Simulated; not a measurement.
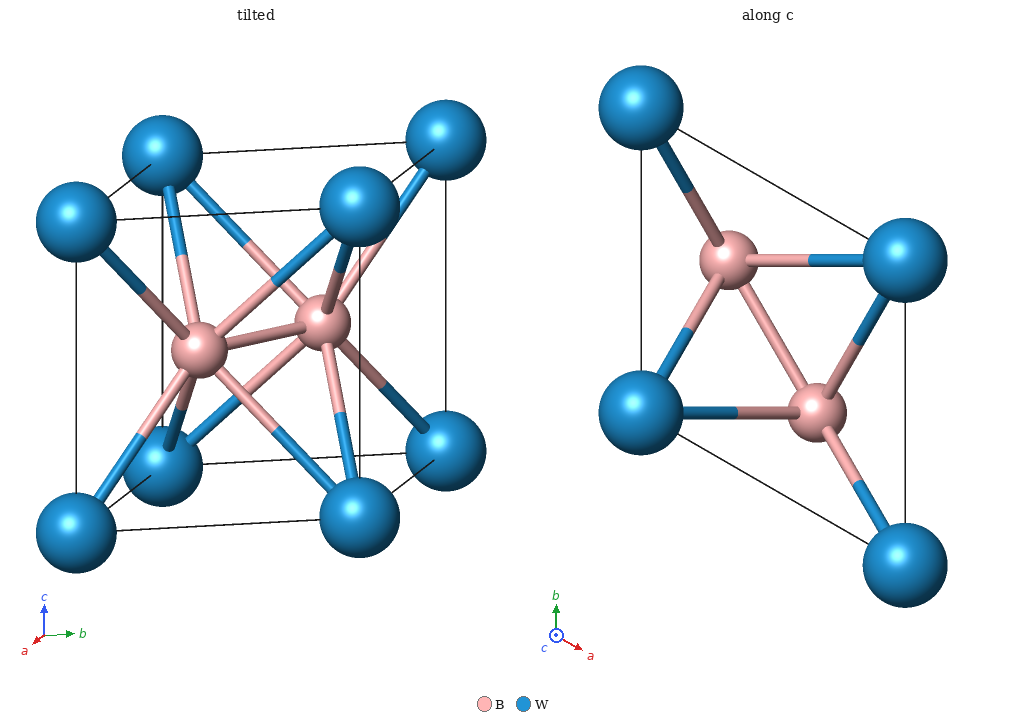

A ball-and-stick rendering, viewed slightly off an axis and along the c axis. The frame is the conventional unit cell; atoms at its boundary are shown with their periodic copies. Cell: a = 3.01 Å, b = 3.01 Å, c = 3.32 Å, α = 90.00°, β = 90.00°, γ = 120.00°.

Starting structure: a structure as deposited in the Crystallography Open Database. Earlier steps of the study, as a rule a relaxation of our own, may have changed the cell and positions, so they can lie some per cent off the listed ones. It went into a calculation with the program.

> Describe the crystal.

This is B2W. It belongs to space group P6/mmm (No. 191) and has a primitive hexagonal lattice. The prototype is AlB₂ type. There are 3 atoms in the cell: 2 B, 1 W. B is coordinated by six W and three B (about 2.4 Å to W, 1.7 Å to B). About every W there are twelve B at about 2.4 Å. Some metal-metal contacts may not be counted. The bonds build a three-dimensional framework.

Results below were computed with DFT PBEsol, scalar-relativistic, plane waves, PAW; the settings were an energy cutoff of 420 eV, k-points on an 18×18×12 grid, Gaussian smearing of 0.1 eV, no spin polarisation.

> What does the calculation say: metal or gapped?

No gap: in this calculation bands cross the Fermi level.

> What does a Bader analysis give?

B -0.52 e; W +1.05 e.

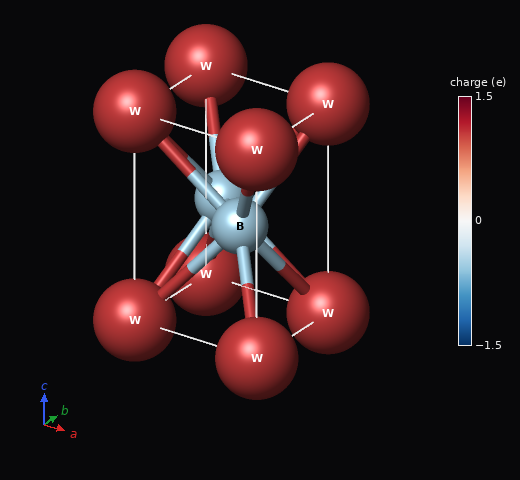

The atoms coloured by those charges. The run's cell of 3 atoms is drawn.

> Do the forces and the stress vanish for this geometry?

Yes. All forces vanish to within 0.01 eV/Å. The pressure is 0.0 GPa, close to zero.

Run time: a run of the PBEsol single point behind this (3 atoms in its input) took 48 s on one thread of Arm Neoverse V1, with a peak memory of 0.44 GiB. Launch command: `dft run input.yaml --threads 1 --pin off --max-ram 2560MiB --backend cpu --events-out ev --progress --plain --runs-dir out`. The host was shared with other jobs. The program was a development build.
